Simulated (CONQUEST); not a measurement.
Cu2O: converge calculation

The run: converge calculation of Cu2O (P1, 6 atoms in the cell). Method and program: Kohn-Sham DFT of a periodic cell, PBE, PseudoDojo NC PBE, no spin polarisation (CONQUEST 1.3).

The structure derives from an entry of the Crystallography Open Database. It belongs to a series of runs on one base structure; here: multisite_range = 14.

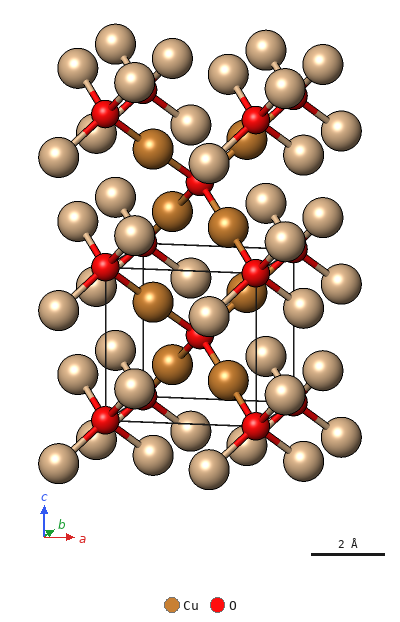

*The structure as given in the input (ball-and-stick view of the cell of the calculation, repeated 1 × 1 × 2, seen slightly off an axis; neighbours outside the cell are drawn fainter).*

Near neighbours in the crystal (not all of them lie inside the picture): Cu has 2 O at 1.82 to 1.89 Å; O has 4 Cu at 1.82 to 1.89 Å.

## The input
```
IO.Title Cu2O
IO.Coordinates coords.dat
IO.FractionalAtomicCoords T
IO.Iprint 2
IO.Iprint_init 1
General.NumberOfSpecies 2
General.PseudopotentialType hamann
AtomMove.TypeOfRun static
AtomMove.FullStress T
Grid.GridCutoff 150
DM.SolutionMethod diagon
Diag.MPMesh T
Diag.GammaCentred T
Diag.MPMeshX 4
Diag.MPMeshY 4
Diag.MPMeshZ 4
Diag.kT 0.00183747
minE.SCTolerance 1e-6
Basis.MultisiteSF T
Multisite.LFD T
Multisite.Smear T
SC.MaxIters 100
IO.AtomChargeOutput T
%block ChemicalSpeciesLabel
1 63.550 Cu
2 16.000 O
%endblock
%block Cu
Atom.NumberOfSupports 10
Atom.MultisiteRange 14
Atom.LFDRange 14
%endblock
%block O
Atom.NumberOfSupports 4
Atom.MultisiteRange 14
Atom.LFDRange 14
%endblock
```

Hardware: 1 thread of Intel Xeon (Granite Rapids), 64 GiB of memory available, shared host.

Launch command:
```bash
OMP_NUM_THREADS=1 Conquest
```

## Output
```
Simulation cell dimensions:     8.0502 a0 x     8.0502 a0 x     8.0502 a0

      Atomic coordinates (a0)
         Atom         X         Y         Z  Species
            1    6.0543    1.9989    2.0262        1
            2    2.0468    6.0685    2.0613        1
            3    6.0322    6.0575    6.0167        1
            4    2.0279    2.0306    5.9817        1
            5    4.0286    4.0308    4.0194        2
            6    8.0328    8.0370    0.0184        2

         Monkhorst-Pack mesh:   4 x   4 x   4 gamma-centred
        This calculation includes non-local pseudopotentials,
         with a maximum core radius of      7.11619042

    Job title: Cu2O
    Job to be run: static calculation

    Ground state search:
      Support functions represented with PAO basis
      Multi-site SFs used with local filter diagonalisation
      Non-spin-polarised electrons
      Solving for the K matrix using diagonalisation
      Using Fermi-Dirac smearing

    Integration grid size:     48 x   48 x   48

    Integration grid spacing:  0.168 a0 x 0.168 a0 x 0.168 a0

    Number of species:  2
    --------------------------------------------------------
    |   #  mass (au)  Charge (e)  SF Rad (a0)  NSF  Label  |
    --------------------------------------------------------
    |   1     63.550      19.000       21.116   10  Cu     |
    |   2     16.000       6.000       18.914    4  O      |
    --------------------------------------------------------

          PAOs are contracted to multi-site support functions
          SCF tolerance:                 0.00000100
          SCF iterations:               100

    The functional used will be GGA PBE96

           radial cut-off to be used is taken to be max PAO cut-off radius for this species:    7.116190

           greatest ang. mom. for making density from PAOs:  2

           radial cut-off to be used is taken to be max PAO cut-off radius for this species:    4.914330

           greatest ang. mom. for making density from PAOs:  2
    Minimum blocs/proc is     1728. Maximum blocs/proc is     1728
    set_atom_dens: In set_atomic_density, electrons :      88.000000000000
 matrix_size & matrix_size_padH =           48          48
    Init_SFcoeff: Time for making initial multi-site SF coeffficients:       24002.69626700 ms

    Screened ion int: energy:    -682.812883973489 Ha

    new_SC_potl: Starting.  Tolerance:  0.10000E-05

    PulayMixSC: Starting Pulay mixing, A_up =  0.500 A_dn =  0.500
    PulayMixSC: Spin non-polarised calculation.
    Init_SFcoeff: Time for making initial multi-site SF coeffficients:       24005.46285300 ms
          Harris-Foulkes Energy            :      -791.594956921250287 Ha
          GroundState Energy (E-(1/2)TS)   :      -791.594967322627213 Ha
          Free Energy (E-TS)               :      -791.594977724004025 Ha
          DFT Total Energy                 :      -790.790718484764966 Ha
          Total number of electrons        :        87.999999999999829
    PulayMixSC: Pulay iteration     1 residual:              0.58071E-02
    Init_SFcoeff: Time for making initial multi-site SF coeffficients:       24469.39081700 ms
          Harris-Foulkes Energy            :      -791.533035400981930 Ha
          GroundState Energy (E-(1/2)TS)   :      -791.533040018237898 Ha
          Free Energy (E-TS)               :      -791.533044635493866 Ha
          DFT Total Energy                 :      -791.021396246250106 Ha
          Total number of electrons        :        88.000018430555528
    PulayMixSC: Pulay iteration     2 residual:              0.43972E-02
    Init_SFcoeff: Time for making initial multi-site SF coeffficients:       23462.72243400 ms
          Harris-Foulkes Energy            :      -791.382877986062454 Ha
          GroundState Energy (E-(1/2)TS)   :      -791.382881779195145 Ha
          Free Energy (E-TS)               :      -791.382885572327723 Ha
          DFT Total Energy                 :      -791.374287979618202 Ha
          Total number of electrons        :        88.000019437706030
    PulayMixSC: Pulay iteration     3 residual:              0.69851E-03
    Init_SFcoeff: Time for making initial multi-site SF coeffficients:       23686.05774500 ms
          Harris-Foulkes Energy            :      -791.380747964927423 Ha
          GroundState Energy (E-(1/2)TS)   :      -791.380752033975114 Ha
          Free Energy (E-TS)               :      -791.380756103022804 Ha
          DFT Total Energy                 :      -791.379227623310385 Ha
          Total number of electrons        :        88.000022373175042
    PulayMixSC: Pulay iteration     4 residual:              0.43456E-03
    Init_SFcoeff: Time for making initial multi-site SF coeffficients:       23715.45384000 ms
          Harris-Foulkes Energy            :      -791.380525263083427 Ha
          GroundState Energy (E-(1/2)TS)   :      -791.380529398035037 Ha
          Free Energy (E-TS)               :      -791.380533532986533 Ha
          DFT Total Energy                 :      -791.379492018859537 Ha
          Total number of electrons        :        88.000026448657522
    PulayMixSC: Pulay iteration     5 residual:              0.20575E-03
    Init_SFcoeff: Time for making initial multi-site SF coeffficients:       23303.88134900 ms
          Harris-Foulkes Energy            :      -791.380194076942871 Ha
          GroundState Energy (E-(1/2)TS)   :      -791.380198165393949 Ha
          Free Energy (E-TS)               :      -791.380202253845027 Ha
          DFT Total Energy                 :      -791.379934235732435 Ha
          Total number of electrons        :        88.000027010401155
    PulayMixSC: Pulay iteration     6 residual:              0.10093E-03
    Init_SFcoeff: Time for making initial multi-site SF coeffficients:       23606.65703100 ms
          Harris-Foulkes Energy            :      -791.380048306916024 Ha
          GroundState Energy (E-(1/2)TS)   :      -791.380052358192643 Ha
          Free Energy (E-TS)               :      -791.380056409469262 Ha
          DFT Total Energy                 :      -791.380045684794709 Ha
          Total number of electrons        :        88.000027851146541
    PulayMixSC: Pulay iteration     7 residual:              0.10884E-04
    Init_SFcoeff: Time for making initial multi-site SF coeffficients:       23678.32763900 ms
          Harris-Foulkes Energy            :      -791.380052980157302 Ha
          GroundState Energy (E-(1/2)TS)   :      -791.380057034318952 Ha
          Free Energy (E-TS)               :      -791.380061088480716 Ha
          DFT Total Energy                 :      -791.380050120905707 Ha
          Total number of electrons        :        88.000028084365127
    PulayMixSC: Pulay iteration     8 residual:              0.98630E-05
    Init_SFcoeff: Time for making initial multi-site SF coeffficients:       23406.15709100 ms
          Harris-Foulkes Energy            :      -791.380053122675122 Ha
          GroundState Energy (E-(1/2)TS)   :      -791.380057176917148 Ha
          Free Energy (E-TS)               :      -791.380061231159289 Ha
          DFT Total Energy                 :      -791.380053068020175 Ha
          Total number of electrons        :        88.000028018632236
    PulayMixSC: Pulay iteration     9 residual:              0.19664E-05
    Init_SFcoeff: Time for making initial multi-site SF coeffficients:       23545.85579800 ms
          Harris-Foulkes Energy            :      -791.380051918270738 Ha
          GroundState Energy (E-(1/2)TS)   :      -791.380055974030142 Ha
          Free Energy (E-TS)               :      -791.380060029789547 Ha
          DFT Total Energy                 :      -791.380051896336226 Ha
          Total number of electrons        :        88.000027830286527
    PulayMixSC: Pulay iteration    10 residual:              0.11433E-05
    Init_SFcoeff: Time for making initial multi-site SF coeffficients:       23361.22492200 ms
          Harris-Foulkes Energy            :      -791.380052354836266 Ha
          GroundState Energy (E-(1/2)TS)   :      -791.380056410518705 Ha
          Free Energy (E-TS)               :      -791.380060466201257 Ha
          DFT Total Energy                 :      -791.380052346868638 Ha
          Total number of electrons        :        88.000027299259926
    PulayMixSC: Pulay iteration    11 residual:              0.52274E-06
    PulayMixSC: Reached SCF tolerance of  0.52274E-06 after     11 iterations
      | Number of electrons      =        88.000027
      |* band energy as 2Tr[K.H] =      -118.168486676110916 Ha
      |  screened ion-ion energy =      -682.812883973488965 Ha
      |  Ha correction           =         5.476031129274795 Ha
      |  XC correction           =         4.125294922391929 Ha
      | GS Energy as E-(1/2)TS   =      -791.380056410518705 Ha
      | Free Energy as E-TS      =      -791.380060466201257 Ha
      |* Harris-Foulkes energy   =      -791.380052354836266 Ha
      |* DFT total energy        =      -791.380052346868638 Ha
      |  estimated accuracy      =        -0.000000007967628 Ha

    force: Forces on atoms (Ha/a0)
    force:  Atom   X              Y              Z
    force:     1  -0.0020062214   0.0019473515   0.0016581595
    force:     2  -0.0052790813   0.0044585810  -0.0055284399
    force:     3   0.0007474251   0.0003393951   0.0012825549
    force:     4  -0.0094893154  -0.0093689138   0.0101531893
    force:     5   0.0069804275   0.0002729202  -0.0019654305
    force:     6   0.0095175044   0.0027877538  -0.0055268760

    force: Maximum force :        0.01015319(Ha/a0) on atom         4 in z direction
    force: Force Residual:        0.00960618 Ha/a0
    force: Total stress:         -5.94131355     0.38179373    -0.25877274 GPa
                             0.38169828    -5.97592589    -0.25374490
                            -0.25879317    -0.25384446    -5.89830856
    force: Average pressure:      5.93851600 GPa

    force: Finished force
    get_E_and_F: Change in energy during last step of electronic optimisation: -0.43657E-06

    BIBLIOGRAPHY: Please consider citing the following references in the conquest.bib file

    CONQUEST:         Bowler2002pt, Miyazaki2004, Nakata2020
    Basis:            Bowler2019, Nakata2014, Nakata2015
    DM:               Bowler:2006xr
    Pseudopotentials: Hamann2013, Bowler2019
    XC functional:    Perdew1996
```

## File coords.dat
```
    8.0502332909     0.0000000000     0.0000000000
    0.0000000000     8.0502332909     0.0000000000
    0.0000000000     0.0000000000     8.0502332909
6
  0.7520690000   0.2483060000   0.2516900000 1 T T T
  0.2542490000   0.7538320000   0.2560570000 1 T T T
  0.7493260000   0.7524670000   0.7473940000 1 T T T
  0.2519040000   0.2522420000   0.7430480000 1 T T T
  0.5004350000   0.5007040000   0.4992960000 2 T T T
  0.9978300000   0.9983620000   0.0022800000 2 T T T
```

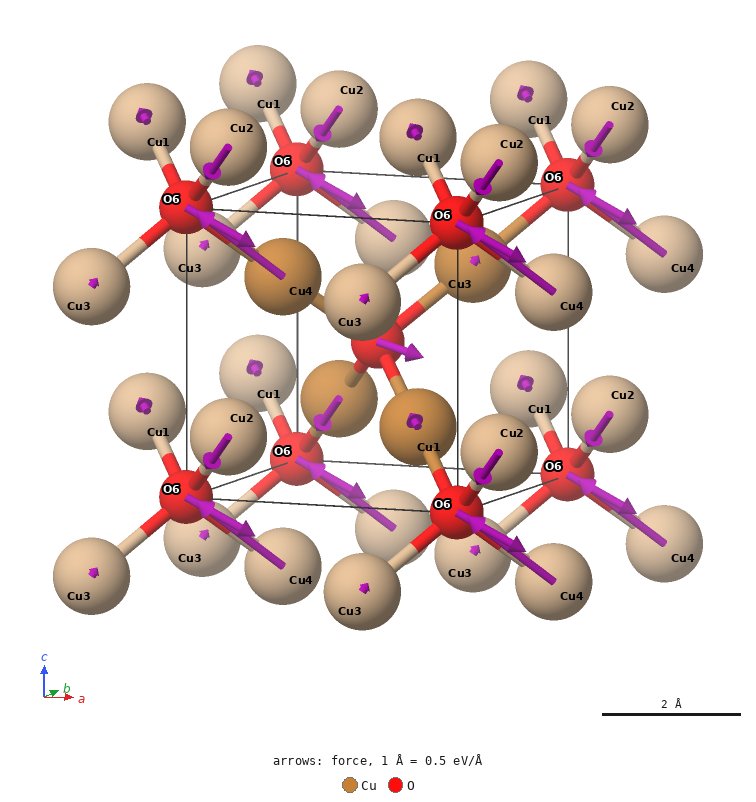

*Forces on the atoms as pink arrows (ball-and-stick view of the cell of the calculation, seen slightly off an axis; neighbours outside the cell are drawn fainter; atoms are numbered from 1 in the order of the input).*

The largest act on Cu4 (0.86 eV/Å); O6 (0.58 eV/Å); Cu2 (0.46 eV/Å); O5 (0.37 eV/Å). The geometry is not a stationary point of this energy.

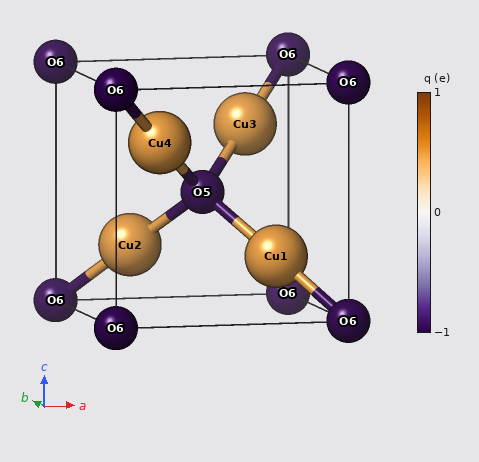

*Mulliken charges, as the colour of each atom (ball-and-stick view of the cell of the calculation, seen slightly off an axis; atoms are numbered from 1 in the order of the input).*

By element: Cu +0.48 to +0.49 and O −0.97 e.

## Summary

| quantity | value |
| --- | --- |
| outcome | converged |
| space group (tolerance 0.01 Å) | P1 (1) |
| electrons treated | 88 |
| free energy | −21534.5485 eV |
| Fermi energy of the self-consistent step | −4.386 eV |
| gap on the k-point mesh | 0.51 eV |
| pressure | 5.94 GPa |
| largest force (length of the vector) | 0.862 eV/Å |
| wall time | 8.8 min |
| peak memory | 1.4 GiB |

## Notes

The cell is under a pressure of 5.9 GPa at this level, so it is not at its volume of zero pressure.
